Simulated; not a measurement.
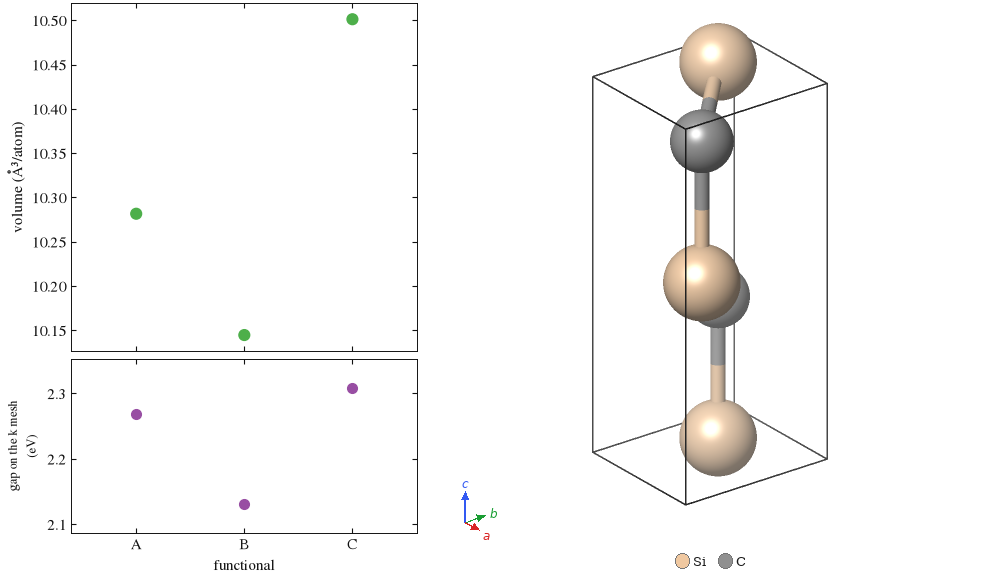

The figure shows the volume by functional, with the gap on the k mesh below, for SiC, space group P6_3mc (No. 186). The labels are replaced by letters. In alphabetical order the cases are: LDA; PBE; PBE+D3(BJ). The conventional cell is drawn beside the plot.

The cell holds 4 atoms.

How it was computed, with an electronic-structure code: volume and cell lengths of one structure relaxed by several density functionals; plane waves with PAW datasets, Γ-centred k mesh. All runs: no spin polarisation.

occupations Gaussian; smearing width 0.02 eV.

The space group named is that of the starting cell.

Which letter stands for which functional?

Answer. A: PBE+D3(BJ) (10.3 Å³/atom); B: LDA (10.1 Å³/atom); C: PBE (10.5 Å³/atom).

Timing: 3 of the runs behind this (inputs of 4 atoms) took 14 to 34 s of wall time each, on one thread of Arm Neoverse V1 or Intel Xeon at 2.7 GHz. The hosts were shared, and the program was a development build.
